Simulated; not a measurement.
## Geometry relaxation, with input and output: Cd₉O₈ (part 3 of 3)

Continued. System: Cd₉O₈ (slab, 17 atoms in the cell). Method: DFT LDA, scalar-relativistic, plane waves, PAW, no spin polarisation; cutoff 420 eV, 2×2×1 k-mesh, Fermi–Dirac smearing of 0.05 eV. The structure derives from an entry of the Crystallography Open Database. The input holds or restrains some coordinates. It belongs to a series of runs on one base structure; here: start relaxed.

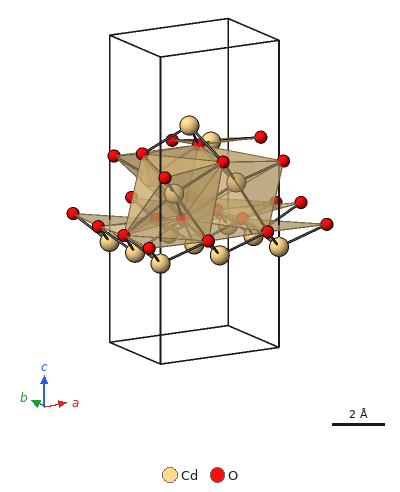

Figure 1. The geometry at step 18 of the log (polyhedral view of the cell of the calculation, with the vacuum cut short, seen slightly off an axis; polyhedra are completed across the faces of the cell).

**Trajectory as extended XYZ, continued**
```
17
Lattice="6.6892 0.0000 0.0000 3.3446 5.7930 0.0000 0.0000 0.0000 15.0963" Properties=species:S:1:pos:R:3:forces:R:3 step=12 energy=-77491.20400
Cd    0.0000    0.0000    1.0000   -0.8820   0.0388  -0.1987
O     5.0166    4.8281    1.8365   -0.0819  -0.0965  -0.1436
Cd    1.6723    2.8965    1.0000   -0.0252   0.5577  -0.0207
O     3.3234    1.9232    1.9596   -0.0538   0.0152   0.0266
Cd    3.3446    0.0000    1.0000    0.9730  -0.1688  -0.4296
O     8.3487    4.8283    2.0282    0.1200   0.0390  -0.0784
Cd    5.0169    2.8965    1.0000    0.0260  -0.5689   0.4638
O     6.7067    1.9492    2.0128   -0.0016   0.0205   0.0273
Cd    6.7936    3.5261    4.0263    0.0505  -0.0917   0.2240
O     1.8648    2.5371    4.8253   -0.5560   1.2560  -0.7686
Cd    5.1595    0.7432    3.6876   -0.0238  -0.0570   0.1924
O     0.2634   -0.0020    4.5910    0.1491   0.1960  -0.0497
Cd    3.4472    3.8089    4.1075    0.0325  -0.1300   0.0170
O     5.0431    2.5994    4.6527   -0.2038  -0.1523   0.0260
Cd    1.7556    0.8053    3.3250    0.0023   0.0845   0.1902
O     6.7469    5.5754    4.5219    0.0446   0.0478   0.0800
Cd    2.6101    1.0894    5.9284    0.4297  -0.9907   0.4411
17
Lattice="6.6892 0.0000 0.0000 3.3446 5.7930 0.0000 0.0000 0.0000 15.0963" Properties=species:S:1:pos:R:3:forces:R:3 step=13 energy=-77491.37772
Cd    0.0000    0.0000    1.0000   -0.9896   0.2918  -0.1444
O     5.0090    4.8258    1.8071    0.0131  -0.0392   0.0552
Cd    1.6723    2.8965    1.0000   -0.1771   0.5757   0.0800
O     3.3211    1.9280    1.9644   -0.0232  -0.0522   0.0232
Cd    3.3446    0.0000    1.0000    1.0918  -0.1498  -0.3075
O     8.3663    4.8328    2.0259    0.0816   0.1648  -0.1427
Cd    5.0169    2.8965    1.0000    0.1100  -0.7548   0.4532
O     6.7022    1.9559    2.0360   -0.0513  -0.0361   0.0001
Cd    6.6524    3.4967    4.1547    0.0396  -0.1125   0.1042
O     1.8064    2.6610    4.7743   -0.0155   0.3128  -0.1750
Cd    5.1486    0.6871    3.7823    0.0800  -0.1929  -0.0962
O     0.3336    0.0460    4.6096   -0.0326   0.0285   0.0880
Cd    3.4605    3.8476    4.1115   -0.0723  -0.0628  -0.0137
O     4.9245    2.5159    4.7689   -0.2705  -0.0244   0.1289
Cd    1.7704    0.8485    3.3128    0.0315   0.2333  -0.1198
O     6.7023    5.5595    4.5664    0.1148  -0.0081  -0.0512
Cd    2.5584    1.1317    5.8877    0.0695  -0.1739   0.1172
17
Lattice="6.6892 0.0000 0.0000 3.3446 5.7930 0.0000 0.0000 0.0000 15.0963" Properties=species:S:1:pos:R:3:forces:R:3 step=14 energy=-77491.48728
Cd    0.0000    0.0000    1.0000   -0.7591   0.4602  -0.2270
O     5.0070    4.8211    1.8057    0.0219   0.0122   0.0692
Cd    1.6723    2.8965    1.0000   -0.2873   0.4865   0.0814
O     3.3211    1.9296    1.9718    0.0022  -0.0271   0.0425
Cd    3.3446    0.0000    1.0000    0.9545  -0.1266  -0.3082
O     8.3811    4.8478    1.9826    0.0259   0.0948  -0.1326
Cd    5.0169    2.8965    1.0000    0.1526  -0.7903   0.4044
O     6.6929    1.9555    2.0505   -0.0628  -0.0441   0.0167
Cd    6.5224    3.4168    4.2835    0.0603  -0.0356   0.1671
O     1.7551    2.7005    4.7722   -0.0186   0.1443  -0.1128
Cd    5.1437    0.6219    3.7898    0.0727  -0.1193  -0.0583
O     0.3660    0.0601    4.6080   -0.1400  -0.0877  -0.0197
Cd    3.4248    3.8574    4.1087   -0.0287  -0.0109   0.0181
O     4.7729    2.4148    4.8512   -0.2407  -0.0117   0.1175
Cd    1.7774    0.8807    3.2872   -0.0634   0.1203   0.0130
O     6.6859    5.5071    4.5584    0.0608  -0.1370  -0.1223
Cd    2.5967    1.1542    5.8339    0.2497   0.0720   0.0510
17
Lattice="6.6892 0.0000 0.0000 3.3446 5.7930 0.0000 0.0000 0.0000 15.0963" Properties=species:S:1:pos:R:3:forces:R:3 step=15 energy=-77491.63503
Cd    0.0000    0.0000    1.0000   -0.3647   0.6213  -0.3172
O     5.0074    4.8211    1.8173   -0.0194   0.0244   0.0171
Cd    1.6723    2.8965    1.0000   -0.3662   0.3119   0.1089
O     3.3200    1.9290    1.9867    0.0399   0.0218   0.0952
Cd    3.3446    0.0000    1.0000    0.6807  -0.0393  -0.2867
O     8.3909    4.8652    1.9230   -0.0910  -0.0780  -0.0799
Cd    5.0169    2.8965    1.0000    0.1458  -0.7294   0.3919
O     6.6764    1.9506    2.0635   -0.0363  -0.0651   0.0077
Cd    6.4290    3.3404    4.4409    0.1739   0.0681   0.1298
O     1.7314    2.7300    4.7627   -0.1759  -0.1708   0.0284
Cd    5.1390    0.5728    3.7759    0.0619  -0.0450  -0.1212
O     0.3587    0.0515    4.5985   -0.1644  -0.0609  -0.1193
Cd    3.3999    3.8580    4.0991    0.0280   0.0931  -0.1045
O     4.6371    2.3297    4.9275    0.0295   0.0014   0.1420
Cd    1.7662    0.9080    3.2889   -0.1482  -0.0345   0.1328
O     6.6827    5.4509    4.5208   -0.1366  -0.1653  -0.0321
Cd    2.7517    1.2097    5.7810    0.3430   0.2464   0.0073
17
Lattice="6.6892 0.0000 0.0000 3.3446 5.7930 0.0000 0.0000 0.0000 15.0963" Properties=species:S:1:pos:R:3:forces:R:3 step=16 energy=-77491.71344
Cd    0.0000    0.0000    1.0000   -0.1926   0.6598  -0.3187
O     5.0037    4.8236    1.8233   -0.0105  -0.0014  -0.0328
Cd    1.6723    2.8965    1.0000   -0.3238  -0.0266   0.1434
O     3.3201    1.9304    2.0214    0.0606   0.0271   0.1882
Cd    3.3446    0.0000    1.0000    0.3668   0.1778  -0.2830
O     8.3805    4.8558    1.8731   -0.0408  -0.0639  -0.0175
Cd    5.0169    2.8965    1.0000    0.0769  -0.7084   0.4047
O     6.6643    1.9368    2.0690   -0.0230  -0.0365  -0.0901
Cd    6.4143    3.3105    4.5538    0.1317   0.0992   0.0644
O     1.7161    2.7075    4.7675    0.0687  -0.2495   0.0913
Cd    5.1063    0.5488    3.7282   -0.0164   0.0293  -0.1529
O     0.2964    0.0288    4.5615   -0.2217  -0.1334  -0.1155
Cd    3.3832    3.8397    4.0617    0.0134  -0.0160  -0.1650
O     4.6064    2.2967    4.9807    0.6971   0.4526  -0.2117
Cd    1.7393    0.9074    3.3230   -0.0653  -0.0798   0.1683
O     6.6527    5.4202    4.5101   -0.1398   0.0277   0.0309
Cd    2.9392    1.2788    5.7742   -0.3808  -0.1574   0.2955
17
Lattice="6.6892 0.0000 0.0000 3.3446 5.7930 0.0000 0.0000 0.0000 15.0963" Properties=species:S:1:pos:R:3:forces:R:3 step=17 energy=-77491.93777
Cd    0.0000    0.0000    1.0000   -0.0833   0.5488  -0.1916
O     5.0087    4.8249    1.8227   -0.0330  -0.0018  -0.0660
Cd    1.6723    2.8965    1.0000   -0.0158  -0.3092   0.1388
O     3.3243    1.9328    2.0938    0.0606   0.0765   0.2970
Cd    3.3446    0.0000    1.0000    0.1738   0.5013  -0.3244
O     8.3712    4.8457    1.8511    0.0121  -0.0503  -0.0218
Cd    5.0169    2.8965    1.0000   -0.1343  -0.7331   0.3170
O     6.6749    1.9338    2.0286   -0.0023  -0.0473  -0.2347
Cd    6.5016    3.3817    4.6540    0.0512   0.0805   0.1128
O     1.7713    2.6754    4.8022   -0.0684  -0.2508   0.1409
Cd    5.0585    0.6110    3.6459    0.0185   0.1158  -0.0405
O     0.1853   -0.0624    4.4466   -0.0862   0.0028  -0.1128
Cd    3.3851    3.7659    3.8758    0.0569  -0.1205  -0.2167
O     4.6913    2.3709    4.9471    0.5700   0.3455  -0.1776
Cd    1.7194    0.8857    3.4003   -0.0795  -0.1050   0.1636
O     6.6554    5.4898    4.5700   -0.1607  -0.0079   0.0842
Cd    3.0889    1.3628    5.8556   -0.2797  -0.0449   0.1316
17
Lattice="6.6892 0.0000 0.0000 3.3446 5.7930 0.0000 0.0000 0.0000 15.0963" Properties=species:S:1:pos:R:3:forces:R:3 step=18 energy=-77492.14477
Cd    0.0000    0.0000    1.0000   -0.1089   0.2185  -0.1556
O     5.0091    4.8253    1.8053    0.0820   0.0296  -0.0772
Cd    1.6723    2.8965    1.0000    0.5046  -0.4952   0.0733
O     3.3350    1.9483    2.2280    0.0372  -0.1689   0.0252
Cd    3.3446    0.0000    1.0000    0.1105   0.8945  -0.2544
O     8.3685    4.8367    1.8390   -0.0710   0.0015  -0.0862
Cd    5.0169    2.8965    1.0000   -0.5149  -0.7959   0.1274
O     6.6889    1.9206    1.9241   -0.0159   0.0475  -0.1634
Cd    6.5708    3.4653    4.7914    0.2720   0.2223   0.1351
O     1.7777    2.6115    4.8538    0.0665   0.0314   0.0509
Cd    5.0170    0.6881    3.6073   -0.0383  -0.0315   0.1070
O     0.0848   -0.1558    4.3414   -0.1476  -0.1993  -0.1751
Cd    3.3757    3.6697    3.7060   -0.0622   0.2232   0.2637
O     4.7921    2.4611    4.9241   -0.2206  -0.0949   0.0486
Cd    1.6800    0.8459    3.4792   -0.0575  -0.1044   0.0952
O     6.6271    5.5572    4.6472    0.0914   0.0938   0.0815
Cd    3.1896    1.4521    5.9233    0.0730   0.1275  -0.0936
17
Lattice="6.6892 0.0000 0.0000 3.3446 5.7930 0.0000 0.0000 0.0000 15.0963" Properties=species:S:1:pos:R:3:forces:R:3 step=19 energy=-77492.23661
Cd    0.0000    0.0000    1.0000   -0.0601   0.0906  -0.0842
O     5.0124    4.8288    1.7995    0.0522   0.0195  -0.0194
Cd    1.6723    2.8965    1.0000    0.7691  -0.5507   0.0396
O     3.3415    1.9333    2.2794    0.0245  -0.1071   0.0797
Cd    3.3446    0.0000    1.0000    0.0433   1.0330  -0.2202
O     8.3655    4.8345    1.8163   -0.0469  -0.0019  -0.0285
Cd    5.0169    2.8965    1.0000   -0.7573  -0.7077   0.0817
O     6.6908    1.9233    1.8687   -0.0109   0.0206  -0.0683
Cd    6.6115    3.5878    4.9442    0.1276   0.1113   0.0193
O     1.7766    2.6516    4.8989    0.0270   0.0135   0.0544
Cd    4.9935    0.7849    3.6080   -0.0544   0.0240   0.0308
O     0.0273   -0.1212    4.3041   -0.0677  -0.0806  -0.0934
Cd    3.3507    3.7068    3.7099   -0.0244   0.0744   0.1230
O     4.8223    2.5693    4.9500   -0.1047  -0.0324   0.0308
Cd    1.6680    0.8683    3.5395    0.0042  -0.0278   0.0280
O     6.6410    5.6654    4.7281    0.0393   0.0268   0.1174
Cd    3.2469    1.5785    5.9803    0.0392   0.0939  -0.0907
17
Lattice="6.6892 0.0000 0.0000 3.3446 5.7930 0.0000 0.0000 0.0000 15.0963" Properties=species:S:1:pos:R:3:forces:R:3 step=20 energy=-77492.28484
Cd    0.0000    0.0000    1.0000   -0.0401  -0.0113   0.0692
O     5.0167    4.8288    1.8029   -0.0004   0.0130  -0.0030
Cd    1.6723    2.8965    1.0000    1.0031  -0.6061   0.0148
O     3.3443    1.9109    2.3525   -0.0041  -0.0055  -0.0338
Cd    3.3446    0.0000    1.0000    0.0204   1.1575  -0.1384
O     8.3611    4.8289    1.8065    0.0104   0.0078  -0.0232
Cd    5.0169    2.8965    1.0000   -0.9920  -0.6487   0.0485
O     6.6909    1.9285    1.8202   -0.0103  -0.0021  -0.0280
Cd    6.6585    3.7233    5.0259    0.0099   0.0259   0.0175
O     1.7772    2.7195    4.9255   -0.0030   0.0116  -0.0002
Cd    4.9741    0.8913    3.6388   -0.0026  -0.0019  -0.0087
O    -0.0082   -0.0635    4.2571    0.0019  -0.0124  -0.0300
Cd    3.3293    3.7634    3.6928   -0.0069   0.0122   0.0090
O     4.8563    2.7113    4.9518   -0.0079   0.0082   0.0107
Cd    1.6861    0.8955    3.6063    0.0172   0.0100   0.0411
O     6.6680    5.7938    4.8735   -0.0098   0.0265  -0.0053
Cd    3.3020    1.7655    6.0253    0.0142   0.0154   0.0596
17
Lattice="6.6892 0.0000 0.0000 3.3446 5.7930 0.0000 0.0000 0.0000 15.0963" Properties=species:S:1:pos:R:3:forces:R:3 step=21 energy=-77492.28897
Cd    0.0000    0.0000    1.0000    0.0358  -0.0300   0.1031
O     5.0164    4.8325    1.8083    0.0130  -0.0458  -0.0217
Cd    1.6723    2.8965    1.0000    1.0631  -0.6160  -0.0438
O     3.3444    1.9194    2.3642   -0.0160   0.0317   0.0020
Cd    3.3446    0.0000    1.0000   -0.0283   1.1831  -0.0790
O     8.3635    4.8285    1.7935   -0.0251  -0.0170   0.0103
Cd    5.0169    2.8965    1.0000   -1.0694  -0.5276  -0.0091
O     6.6896    1.9300    1.7934   -0.0033   0.0161   0.0149
Cd    6.6745    3.8211    5.0846    0.0281   0.0037  -0.0232
O     1.7799    2.7866    4.9570    0.0571  -0.0143   0.0027
Cd    4.9698    0.9682    3.6467    0.0530  -0.0309   0.1222
O    -0.0170   -0.0153    4.2220   -0.0009   0.0177  -0.0372
Cd    3.3237    3.8051    3.6719   -0.0076   0.0237   0.0746
O     4.8711    2.8038    4.9667    0.0148  -0.0162  -0.0486
Cd    1.7033    0.9486    3.6530   -0.0739  -0.0103   0.0658
O     6.6771    5.8937    4.9453    0.0343   0.0271  -0.0063
Cd    3.3378    1.8836    6.0822   -0.0749   0.0050  -0.1266
17
Lattice="6.6892 0.0000 0.0000 3.3446 5.7930 0.0000 0.0000 0.0000 15.0963" Properties=species:S:1:pos:R:3:forces:R:3 step=22 energy=-77492.29010
Cd    0.0000    0.0000    1.0000    0.0349  -0.0281   0.1180
O     5.0168    4.8292    1.8055   -0.0038  -0.0068  -0.0030
Cd    1.6723    2.8965    1.0000    1.0919  -0.6188  -0.0272
O     3.3455    1.9279    2.3688   -0.0145   0.0249   0.0298
Cd    3.3446    0.0000    1.0000   -0.0236   1.2197  -0.0332
O     8.3628    4.8278    1.7944   -0.0062  -0.0069   0.0280
Cd    5.0169    2.8965    1.0000   -1.1099  -0.5514  -0.0104
O     6.6880    1.9315    1.7903    0.0154  -0.0084   0.0275
Cd    6.6890    3.8526    5.0712   -0.0426  -0.0040  -0.0072
O     1.7872    2.8142    4.9454   -0.0335   0.0159   0.0227
Cd    4.9824    0.9856    3.6634   -0.0520   0.0704  -0.0402
O    -0.0077    0.0100    4.2282    0.0015  -0.0254   0.0493
Cd    3.3288    3.8332    3.6865    0.0476  -0.0645  -0.1222
O     4.8875    2.8321    4.9546   -0.0501  -0.0475   0.0321
Cd    1.7041    0.9679    3.6643    0.0347   0.0300  -0.1001
O     6.6881    5.9230    4.9456    0.0119  -0.0280   0.0160
Cd    3.3305    1.9157    6.0647    0.0983   0.0287   0.0202
17
Lattice="6.6892 0.0000 0.0000 3.3446 5.7930 0.0000 0.0000 0.0000 15.0963" Properties=species:S:1:pos:R:3:forces:R:3 step=23 energy=-77492.29349
Cd    0.0000    0.0000    1.0000    0.0057  -0.0053   0.1138
O     5.0162    4.8278    1.8043    0.0002   0.0027  -0.0085
Cd    1.6723    2.8965    1.0000    1.0420  -0.6008  -0.0309
O     3.3437    1.9299    2.3628    0.0013   0.0022  -0.0053
Cd    3.3446    0.0000    1.0000   -0.0065   1.1962  -0.0331
O     8.3623    4.8279    1.8020   -0.0014  -0.0003  -0.0049
Cd    5.0169    2.8965    1.0000   -1.0454  -0.5940  -0.0271
O     6.6891    1.9304    1.8017    0.0017  -0.0019  -0.0034
Cd    6.6868    3.8561    5.0601   -0.0009   0.0051  -0.0008
O     1.7906    2.8222    4.9410    0.0001   0.0026  -0.0063
Cd    4.9854    0.9798    3.6569    0.0000   0.0014   0.0076
O    -0.0026   -0.0010    4.2311    0.0024  -0.0025   0.0011
Cd    3.3426    3.8271    3.6597   -0.0020  -0.0012   0.0028
O     4.8925    2.8238    4.9442    0.0022  -0.0016  -0.0085
Cd    1.6999    0.9778    3.6555    0.0018   0.0005   0.0063
O     6.6876    5.9267    4.9409   -0.0025  -0.0025  -0.0079
Cd    3.3408    1.9247    6.0574    0.0014  -0.0006   0.0059
17
Lattice="6.6892 0.0000 0.0000 3.3446 5.7930 0.0000 0.0000 0.0000 15.0963" Properties=species:S:1:pos:R:3:forces:R:3 step=24 energy=-77492.29349
Cd    0.0000    0.0000    1.0000    0.0056  -0.0053   0.1138
O     5.0162    4.8278    1.8043    0.0002   0.0027  -0.0085
Cd    1.6723    2.8965    1.0000    1.0420  -0.6008  -0.0309
O     3.3437    1.9299    2.3628    0.0013   0.0022  -0.0053
Cd    3.3446    0.0000    1.0000   -0.0065   1.1962  -0.0332
O     8.3623    4.8279    1.8020   -0.0014  -0.0004  -0.0050
Cd    5.0169    2.8965    1.0000   -1.0453  -0.5940  -0.0272
O     6.6891    1.9304    1.8017    0.0017  -0.0018  -0.0034
Cd    6.6868    3.8561    5.0601   -0.0009   0.0051  -0.0008
O     1.7906    2.8222    4.9410    0.0002   0.0024  -0.0065
Cd    4.9854    0.9798    3.6569    0.0000   0.0013   0.0076
O    -0.0026   -0.0010    4.2311    0.0023  -0.0023   0.0010
Cd    3.3426    3.8271    3.6597   -0.0020  -0.0012   0.0028
O     4.8925    2.8238    4.9442    0.0021  -0.0016  -0.0085
Cd    1.6999    0.9778    3.6555    0.0018   0.0006   0.0064
O     6.6876    5.9267    4.9409   -0.0024  -0.0025  -0.0081
Cd    3.3408    1.9247    6.0574    0.0013  -0.0006   0.0059
```

The run was set up as follows.

**Input file**
```yaml
accuracy: low
crystal:
  lattice:
    - [6.68923, 0.0, 0.0]
    - [3.344615, 5.793043, 0.0]
    - [0.0, 0.0, 15.0963]
  atoms:
    - { symbol: Cd, position: [0.0, 0.0, 0.0662414] }
    - { symbol: O, position: [0.3333333, 0.8333333, 0.1566896] }
    - { symbol: Cd, position: [0.0, 0.5, 0.0662414] }
    - { symbol: O, position: [0.3333333, 0.3333333, 0.1566896] }
    - { symbol: Cd, position: [0.5, 0.0, 0.0662414] }
    - { symbol: O, position: [0.8333333, 0.8333333, 0.1566896] }
    - { symbol: Cd, position: [0.5, 0.5, 0.0662414] }
    - { symbol: O, position: [0.8333333, 0.3333333, 0.1566896] }
    - { symbol: Cd, position: [0.6666667, 0.6666667, 0.2471378] }
    - { symbol: O, position: [0.0, 0.5, 0.337586] }
    - { symbol: Cd, position: [0.6666667, 0.1666667, 0.2471378] }
    - { symbol: O, position: [0.0, 0.0, 0.337586] }
    - { symbol: Cd, position: [0.1666667, 0.6666667, 0.2471378] }
    - { symbol: O, position: [0.5, 0.5, 0.337586] }
    - { symbol: Cd, position: [0.1666667, 0.1666667, 0.2471378] }
    - { symbol: O, position: [0.5, 1.0, 0.337586] }
    - { symbol: Cd, position: [0.490043, 0.0095916, 0.480005] }
basis:
  ecutwfc: 420.0
kpoints:
  mp_grid: { grid: [2, 2, 1] }
hamiltonian:
  xc: lda
scf:
  occupations: { method: fermi_dirac, width: 0.05 }
  lower_state_search: "off"
relax:
  f_tol: 0.08
  max_steps: 25
  adjacent_minimum: "off"
  constraints: [{ sites: [0, 2, 4, 6] }]
```

Launch command:
```bash
dft run input.yaml --threads 2 --pin off --max-ram 5120MiB --backend cpu --events-out ev --progress --plain --runs-dir out
```

**Results in brief**

| quantity | value |
| --- | --- |
| outcome | converged under the restraints of the input |
| electrons treated | 228 |
| free energy | −77492.2935 eV |
| Fermi energy | 2.698 eV |
| final volume | 585.00 Å³ |
| largest force (length of the vector) at the end, held atoms and coordinates included | 1.203 eV/Å |
| hardware | 2 threads of Arm Neoverse V2, 24 GiB of memory available, shared host |
| wall time | 2.3 min (CPU time 4.6 min) |
| peak memory | 1 GiB |

**Remarks**

The input asks for low accuracy. The k-point mesh may be coarse for a cell of this size, so the results may not be converged.
